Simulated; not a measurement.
**NaFeO2: geometry relaxation (part 1 of 2)**

System: NaFeO2 (R-3m, 4 atoms in the cell).
Method: DFT rPW86-PBE + rVV10+U, scalar-relativistic, plane waves, PAW, Ueff = 4 eV on Fe d, spin-polarised.

The structure derives from an entry of the Crystallography Open Database. It belongs to a series of runs on one base structure; here: volume 10.953 Å³/atom.

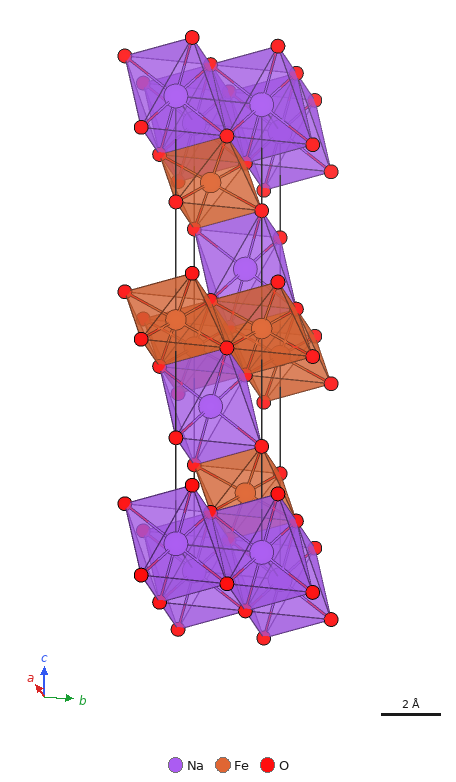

*The input geometry (polyhedral view of the cell 3 times as large as that of the calculation, set on its symmetry axes, seen at an oblique angle; polyhedra are completed across the faces of the cell). An atom can appear more than once, as a periodic image.*

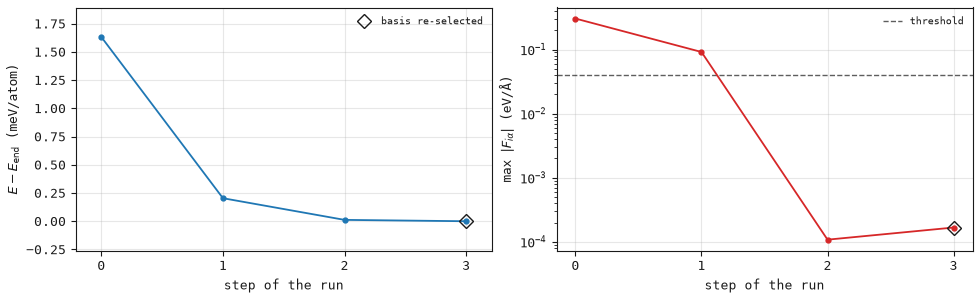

*Progress of the relaxation, step by step (the first geometry is step 0 here and step 1 in the log).*

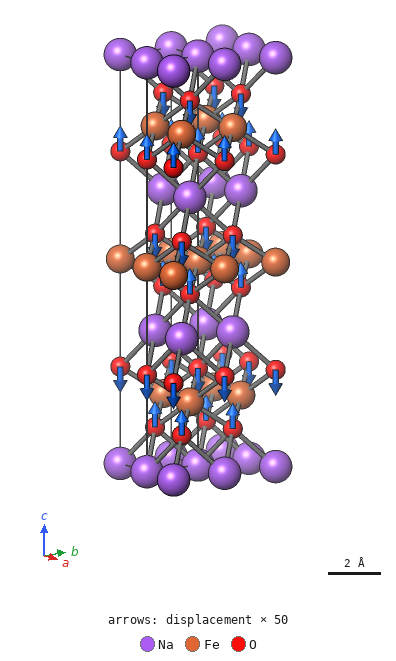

*The starting structure with the displacements (without the part carried along by the change of the cell) as blue arrows, magnified 50 times (ball-and-stick view of the cell 3 times as large as that of the calculation, set on its symmetry axes, repeated 2 × 2 × 1, seen slightly off an axis).*

After 2 geometry steps the energy has fallen by 1.6 meV per atom. The largest force component goes from 0.3 to 0.00017 eV/Å. The pressure goes from 0.03 to 1.10 GPa. The largest moves relative to the cell, 0.021 Å, are those of O3 and O4. Fe and Na stay in place. The drawn cell changes at constant volume: a = b 3.077 → 3.069 Å (−0.2 %), c 16.034 → 16.110 Å (+0.5 %). Among the contacts that change: Na1–O3 2.358 → 2.373 Å, Fe2–O3 2.101 → 2.089 Å. The space group stays R-3m (No. 166). A last SCF at the same geometry on a re-selected plane-wave basis shifts the energy by next to nothing (0.0 meV per atom). (Atoms are counted from 1 in the order of the input.)

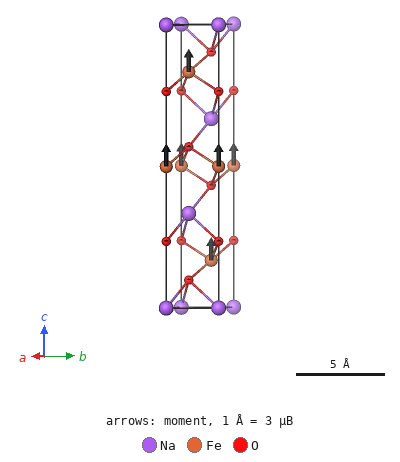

*Magnetic moments of the sites as black arrows (ball-and-stick view of the cell 3 times as large as that of the calculation, set on its symmetry axes, seen at an oblique angle); small moments hardly show. The run is collinear, so the axis drawn is arbitrary.*

Site moments: Fe2 (3.95 μB); O3, O4 (0.33 μB). They are counted near the atoms and needn't add up to the moment of the cell. Atoms are counted from 1 in the order of the input.

These pictures come from the run below.

The input:
```yaml
crystal:
  lattice:
    - [1.5382662827, 0.8881184524, 5.3447584476]
    - [-1.5382662827, 0.8881184524, 5.3447584476]
    - [0.0, -1.7762369047, 5.3447584476]
  atoms:
    - { symbol: Na, position: [0.0, 0.0, 0.0] }
    - { symbol: Fe, position: [0.5, 0.5, 0.5], spin: 4.33 }
    - { symbol: O, position: [0.2366433345, 0.2366433345, 0.2366433345] }
    - { symbol: O, position: [0.7633566655, 0.7633566655, 0.7633566655] }
basis:
  ecutwfc: 420
  ecutrho_ratio: 4
kpoints:
  mp_grid: { grid: [10, 10, 10] }
hamiltonian:
  xc: { exchange: rpw86, correlation: pbe }
  dispersion: rvv10
  hubbard:
    sites:
      - { species: Fe, l: d, u_eff: 4.0, starting_ns: start.occupation_matrices }
    ns_hold: { iters: 6 }
scf:
  occupations: { method: gaussian, width: 0.05 }
  lower_state_search: "off"
output:
  forces: true
  stress: true
  eigenvalues: true
  populations: true
magnetization:
  spin_polarized: true
relax:
  f_tol: 0.04
  max_steps: 40
  cell: { stress_tol: 0.4, fix: [volume] }
```

Launched with:
```bash
dft run input.yaml --threads 4 --pin off --max-ram 8192MiB --backend cpu --events-out ev --progress --plain --runs-dir out
```

Log:
```
basis.fft_grid_basis auto: the FFT boxes are laid along the combinations [[1, 0, -1], [0, 1, -1], [0, 0, 1]] of the cell's own vectors, 3.077, 3.077 and 5.632 Å long. The dense box has 24×24×40 points. Along the cell's own vectors, as sized, it would have 40×40×40, 2.78 times as many. Of the 12 symmetry operations that the crystal satisfies within crystal.symmetry.tolerance (time reversal apart; of a slab, those that keep its plane) the dense box along the cell's own vectors carries 12, and the one as laid loses 8 of those. basis.fft_grid_basis: typed keeps the cell's own vectors: state it where this run's energies or levels are differenced outside the engine with another run's, or held beside a run that keeps those vectors.
Na: projections on atomic orbitals take those of the free atom [He] 2s2 2p6 3s1, of charge +0.00 (hamiltonian.pseudopotentials.projection_atoms); the dataset's partial waves leave at most 1.8e-8 of an orbital's norm unspanned inside its sphere
Fe: projections on atomic orbitals take those of the free atom [Ne] 3s2 3p6 3d6 4s2, of charge +0.00 (hamiltonian.pseudopotentials.projection_atoms); the dataset's partial waves leave at most 1.1e-6 of an orbital's norm unspanned inside its sphere
O: projections on atomic orbitals take those of the free atom [He] 2s2 2p4, of charge +0.00 (hamiltonian.pseudopotentials.projection_atoms); the dataset's partial waves leave at most 1.9e-8 of an orbital's norm unspanned inside its sphere
hamiltonian.hubbard.sites[].starting_ns: atoms 1 take their starting occupation matrices from start.occupation_matrices, whose run converged (SHA-256 )
Engine: dft, aarch64-unknown-linux-gnu
Pseudopotentials: kind: paw
Pseudopotential: Na, paw, valence charge 9, recommended cutoff 420 eV (normal), Na.paw
Pseudopotential: Fe, paw, valence charge 16, recommended cutoff 420 eV (normal), Fe.paw
Pseudopotential: O, paw, valence charge 6, recommended cutoff 420 eV (normal), O.paw
Functional definition: unnamed
  exchange = rpw86_x
  correlation = pbe_c + rvv10(6.3, 0.0093)
Crystal: 4 atoms, lattice volume = 43.811 Å³
Basis set: ecut = 420 eV, 851 PW (Γ), FFT grids on a1−a3, a2−a3, a3, exchange–correlation on 48×48×80 points (8 copies of the dense FFT grid, shifted against one another)
Bands: 25, of which v1, the nominal top of the filled ones, is band 19 counted from 1 (18 counted from 0)
Symmetry: 12 space group operations
Space group: R-3m (ITA 166), of the structure as read, at distance tolerance 3.5e-5 Å
Magnetic group: BNS 166.97 (UNI 1327), of the structure as read, at distance tolerance 3.5e-5 Å
k-points: 116 of 1000
Non-local potential: Na, projectors of the file, l = 0: 3, l = 1: 2, l = 2: 1
Non-local potential: Fe, projectors of the file, l = 0: 3, l = 1: 2, l = 2: 3, l = 3: 1
Non-local potential: O, projectors of the file, l = 0: 2, l = 1: 2, l = 2: 1
PAW form: soft (Blöchl's): semilocal exchange-correlation on the pseudo side does not see the compensation charge
rVV10 density: all electrons in the spheres
PAW frozen core: Na, regenerated for the run's functional, and the local potential with it (the file was generated under x = pbe(κ = 0.804, μ = 0.2195149727645171), c = pbe(β = 0.06672455060314922))
PAW frozen core: Fe, regenerated for the run's functional, and the local potential with it (the file was generated under x = pbe(κ = 0.804, μ = 0.2195149727645171), c = pbe(β = 0.06672455060314922))
PAW frozen core: O, regenerated for the run's functional, and the local potential with it (the file was generated under x = pbe(κ = 0.804, μ = 0.2195149727645171), c = pbe(β = 0.06672455060314922))
PAW one-centre angular grid: Na, 110 points (default); XC on 201 of its mesh's 2595 points in the sphere
PAW one-centre angular grid: Fe, 590 points (default); XC on 96 Gauss nodes
PAW one-centre angular grid: O, 110 points (default); XC on 64 Gauss nodes
Initial density: superposition of atomic densities (chi_scale 0.1, normalization cell, long waves kept (reshape's long-wave potential 0.09 eV rms))
Starting moments: Σ|m| = 4.33 μB on 1 of 4 sites
Initial wavefunctions: pseudopotential atomic-orbital guess
Functional: x = rpw86, c = pbe(β = 0.06672455060314922) + rvv10(b = 6.3, C = 0.0093)
SCF iter   1: F=—  HF=-7142.256376 eV  |F-HF|=—  |Δ(HF+E_count)|=         —  Δρ=5.15e-2 (↑5.15e-2 ↓4.97e-2)  dr2=2.24e0  dr2_m=4.41e-1  M=5.000 μB ∫|m|=5.000 μB  β_m=1.00  ethr=3.10e-3  ⟨swp⟩=5.3  Hψ=21969  notcnv=0
preconditioner: auto → none  [insulator: Δε(μ)=0.650 eV  Ē_g=17.047 eV  σ=0.050 eV  W_gap=1.00  n_scr=16 (ndim 8)  ℏωp=29.2 eV  f_vac=0.000  D(μ)=0.00/eV (n_scr^D=0)  ε∞_Penn≈3.9]
SCF iter   2: F=—  HF=-7141.673268 eV  |F-HF|=—  |Δ(HF+E_count)|=   5.83e-1  Δρ=2.00e-2 (↑2.00e-2 ↓1.93e-2)  dr2=5.24e-1  dr2_m=8.55e-3  M=5.000 μB ∫|m|=5.000 μB  β_m=1.00  ethr=3.10e-3  ⟨swp⟩=2.1  Hψ=11903  notcnv=0  defer=401
SCF iter   3: F=—  HF=-7141.708296 eV  |F-HF|=—  |Δ(HF+E_count)|=   3.50e-2  Δρ=1.17e-2 (↑7.91e-3 ↓1.17e-2)  dr2=8.25e-2  dr2_m=7.49e-3  M=5.000 μB ∫|m|=5.001 μB  β_m=0.30  ethr=1.42e-3  ⟨swp⟩=2.5  Hψ=9982  notcnv=0  defer=401
SCF iter   4: F=—  HF=-7141.796802 eV  |F-HF|=—  |Δ(HF+E_count)|=   8.85e-2  Δρ=6.11e-3 (↑6.11e-3 ↓5.37e-3)  dr2=3.36e-2  dr2_m=7.37e-4  M=5.000 μB ∫|m|=5.001 μB  β_m=1.00  ethr=2.23e-4  ⟨swp⟩=2.8  Hψ=10782  notcnv=0  defer=401
SCF iter   5: F=—  HF=-7141.843073 eV  |F-HF|=—  |Δ(HF+E_count)|=   4.63e-2  Δρ=2.26e-3 (↑2.26e-3 ↓2.25e-3)  dr2=2.17e-3  dr2_m=5.62e-4  M=5.000 μB ∫|m|=5.001 μB  β_m=0.30  ethr=9.09e-5  ⟨swp⟩=2.2  Hψ=9184  notcnv=0  defer=404
SCF iter   6: F=—  HF=-7141.865043 eV  |F-HF|=—  |Δ(HF+E_count)|=   2.20e-2  Δρ=9.32e-4 (↑9.32e-4 ↓9.15e-4)  dr2=8.74e-5  dr2_m=3.03e-4  M=5.000 μB ∫|m|=5.001 μB  β_m=0.30  ethr=5.87e-6  ⟨swp⟩=2.0  Hψ=10496  notcnv=0  defer=404
SCF iter   7: F=—  HF=-7141.875282 eV  |F-HF|=—  |Δ(HF+E_count)|=   1.02e-2  Δρ=8.39e-4 (↑8.39e-4 ↓6.08e-4)  dr2=3.43e-5  dr2_m=2.02e-4  M=5.000 μB ∫|m|=5.001 μB  β_m=0.30  ethr=2.36e-7  ⟨swp⟩=2.0  Hψ=9928  notcnv=0  defer=404
Mixer restart at iter 7: flushing history
spin-set hold released at iteration 7 (site moments contracting): the magnetisation degrees of freedom join the quasi-Newton model from the next iteration; the mixer history was flushed
SCF iter   8: F=—  HF=-7141.880400 eV  |F-HF|=—  |Δ(HF+E_count)|=         —  Δρ=7.33e-4 (↑6.03e-4 ↓7.33e-4)  dr2=1.57e-5  dr2_m=1.76e-4  M=5.000 μB ∫|m|=5.002 μB  β_m=0.30  ethr=9.28e-8  ⟨swp⟩=2.0  Hψ=9688  notcnv=0  defer=404
SCF iter   9: F=—  HF=-7141.882963 eV  |F-HF|=—  |Δ(HF+E_count)|=   2.56e-3  Δρ=5.54e-4 (↑5.54e-4 ↓4.61e-4)  dr2=6.21e-6  dr2_m=1.01e-4  M=5.000 μB ∫|m|=5.002 μB  β_m=0.65  ethr=4.25e-8  ⟨swp⟩=2.0  Hψ=9688  notcnv=0  defer=404
SCF iter  10: F=—  HF=-7141.885786 eV  |F-HF|=—  |Δ(HF+E_count)|=   2.82e-3  Δρ=1.44e-3 (↑3.78e-4 ↓1.44e-3)  dr2=1.44e-3  dr2_m=1.20e-4  M=5.000 μB ∫|m|=5.002 μB  β_m=0.42  ethr=1.68e-8  ⟨swp⟩=3.0  Hψ=13626  notcnv=0  defer=404
SCF iter  11: F=—  HF=-7141.885549 eV  |F-HF|=—  |Δ(HF+E_count)|=   2.37e-4  Δρ=2.03e-4 (↑1.43e-4 ↓2.03e-4)  dr2=2.77e-6  dr2_m=1.16e-5  M=5.000 μB ∫|m|=5.002 μB  β_m=0.71  ethr=1.68e-8  ⟨swp⟩=3.0  Hψ=11063  notcnv=0  defer=404
SCF iter  12: F=—  HF=-7141.885555 eV  |F-HF|=—  |Δ(HF+E_count)|=   6.24e-6  Δρ=1.66e-4 (↑3.77e-5 ↓1.66e-4)  dr2=9.12e-6  dr2_m=3.79e-6  M=5.000 μB ∫|m|=5.002 μB  β_m=0.86  ethr=7.49e-9  ⟨swp⟩=2.5  Hψ=8021  notcnv=0  defer=404
SCF iter  13: F=—  HF=-7141.885555 eV  |F-HF|=—  |Δ(HF+E_count)|=   4.33e-8  Δρ=1.56e-5 (↑4.95e-6 ↓1.56e-5)  dr2=1.44e-7  dr2_m=1.91e-8  M=5.000 μB ∫|m|=5.002 μB  β_m=0.92  ethr=7.49e-9  ⟨swp⟩=2.2  Hψ=9156  notcnv=0  defer=404
SCF iter  14: F=-7141.885555 eV  HF=-7141.885555 eV  |F-HF|=3.70e-8  |Δ(HF+E_count)|=   5.42e-9  Δρ=5.53e-6 (↑5.53e-6 ↓5.30e-6)  dr2=3.87e-8  dr2_m=8.23e-10  M=5.000 μB ∫|m|=5.002 μB  ethr=2.70e-10  ⟨swp⟩=7.4  Hψ=24127  notcnv=0
SCF 1 converged in 14 iterations: F = -7141.885555 eV  dr2 = 3.87e-8
  greatest PAW one-centre occupation: 1.002 electrons in one spin orbital (limit 2), on the Fe atom at site 1 (counted from 0), in its partial waves of l = 1
relax step   1: F+E_penalty+E_count = -7141.88555500 eV  Δ(F+E_penalty+E_count) = +0.000e0 eV  max|allowed force component| = 3.046e-1 eV/Å  Δτ_max = 0.0000 Å  P = +0.033 GPa  Ω = 43.811 Å³  fix = [volume]  reactions: volume +0.033 GPa  (14 SCF iters, dr2 threshold 1.00e-7 eV, accepted)
rVV10 density: all electrons in the spheres
Initial density: handed on by an earlier stage of this run
Starting moments: Σ|m| = 4.33 μB on 1 of 4 sites; this step starts from the density that it was given
Initial wavefunctions: those handed on with the density
iter 1 solved again at ethr=2.36e-6 eV; its pass at ethr=3.10e-3 eV (dr2=8.73e-4 eV) is discarded
```

The run behind this (4 atoms in its input) took 25 s on 4 threads of Arm Neoverse V1, with a peak memory of 0.62 GiB. The host was shared with other jobs. The program was a development build.
